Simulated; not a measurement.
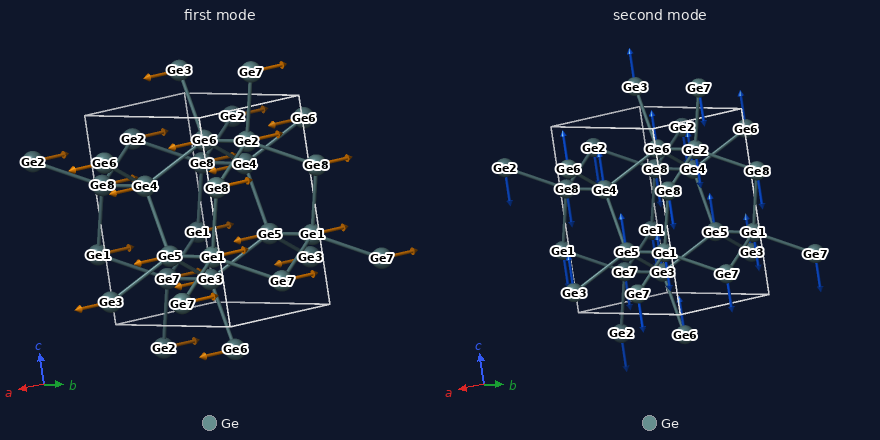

The system is Ge (P6_3/mmc, No. 194; 8 atoms in the cell); the picture shows the reference structure; its two panels give the patterns of the first and the second mode as arrows. The energy is mapped over two normal modes frozen in (zone-centre modes of the 8-atom cell of this scan, which folds in the wave vector (0, 1/2, 0) of the primitive cell). First axis: amplitude of mode 4 (51 cm⁻¹), largest displacement. Second axis: amplitude of mode 5 (51 cm⁻¹), largest displacement. Nothing is relaxed (the cell and all other modes fixed). The grid has 9 × 9 points; 25 points were computed and 56 follow by symmetry. Points are written as (first, second). Energies: eV per cell, counted from the lowest grid point. 48 points of the grid have a gap on the k-mesh. Method: DFT PBEsol, scalar-relativistic, plane waves, PAW. Settings: cutoff 420 eV, k-mesh 10×6×6 in the order of the run's cell vectors, gaussian smearing 0.15 eV, no spin polarisation.

Its coordinates:

```xyz
8
Lattice="-3.9969 0.0000 0.0000 0.0000 0.0000 -6.5963 0.0000 -6.9229 0.0000" Properties=species:S:1:pos:R:3 pbc="T T T"
Ge    0.0000   -2.3076   -6.1813
Ge   -1.9985   -5.7691   -6.1813
Ge   -1.9985   -1.1538   -2.8832
Ge   -3.9969   -4.6153   -2.8832
Ge    0.0000   -2.3076   -3.7132
Ge   -1.9985   -5.7691   -3.7132
Ge   -1.9985   -1.1538   -0.4150
Ge   -3.9969   -4.6153   -0.4150
```

Range: amplitude of mode 4 (51 cm⁻¹), largest displacement from −0.330 to 0.330 Å; amplitude of mode 5 (51 cm⁻¹), largest displacement from −0.330 to 0.330 Å.

**What will the energy surface look like?**

The lowest grid point is at (0.000 Å, 0.000 Å). It is the only kind of minimum in the scanned range. The highest grid point, (−0.330 Å, −0.330 Å), lies 0.782 eV above the lowest.

| second ↓, first → | −0.330 | −0.247 | −0.165 | −0.083 | 0.000 | 0.083 | 0.165 | 0.247 | 0.330 |
| --- | --- | --- | --- | --- | --- | --- | --- | --- | --- |
| 0.330 | 0.782 | 0.599 | 0.469 | 0.392 | 0.367 | 0.392 | 0.469 | 0.599 | 0.782 |
| 0.247 | 0.599 | 0.417 | 0.291 | 0.218 | 0.195 | 0.218 | 0.291 | 0.417 | 0.599 |
| 0.165 | 0.468 | 0.291 | 0.171 | 0.103 | 0.081 | 0.103 | 0.171 | 0.291 | 0.468 |
| 0.083 | 0.391 | 0.217 | 0.103 | 0.039 | 0.019 | 0.039 | 0.103 | 0.217 | 0.391 |
| 0.000 | 0.366 | 0.194 | 0.081 | 0.019 | 0.000 | 0.019 | 0.081 | 0.194 | 0.366 |
| −0.083 | 0.391 | 0.217 | 0.103 | 0.039 | 0.019 | 0.039 | 0.103 | 0.217 | 0.391 |
| −0.165 | 0.468 | 0.291 | 0.171 | 0.103 | 0.081 | 0.103 | 0.171 | 0.291 | 0.468 |
| −0.247 | 0.599 | 0.417 | 0.291 | 0.218 | 0.195 | 0.218 | 0.291 | 0.417 | 0.599 |
| −0.330 | 0.782 | 0.599 | 0.469 | 0.392 | 0.367 | 0.392 | 0.469 | 0.599 | 0.782 |

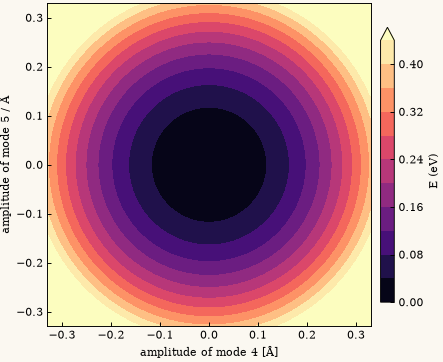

Drawn: filled contours, one colour for all values above the top of the scale. Between grid points the surface is interpolated.

Each point was launched as `dft run input.yaml --threads 4 --pin off --max-ram 8192MiB --backend cpu --events-out ev --progress --plain --runs-dir out`. The whole map (25 points run) took 22 min on 4 threads of Arm Neoverse V1, on a shared host.

PAW datasets: the set soft_1.
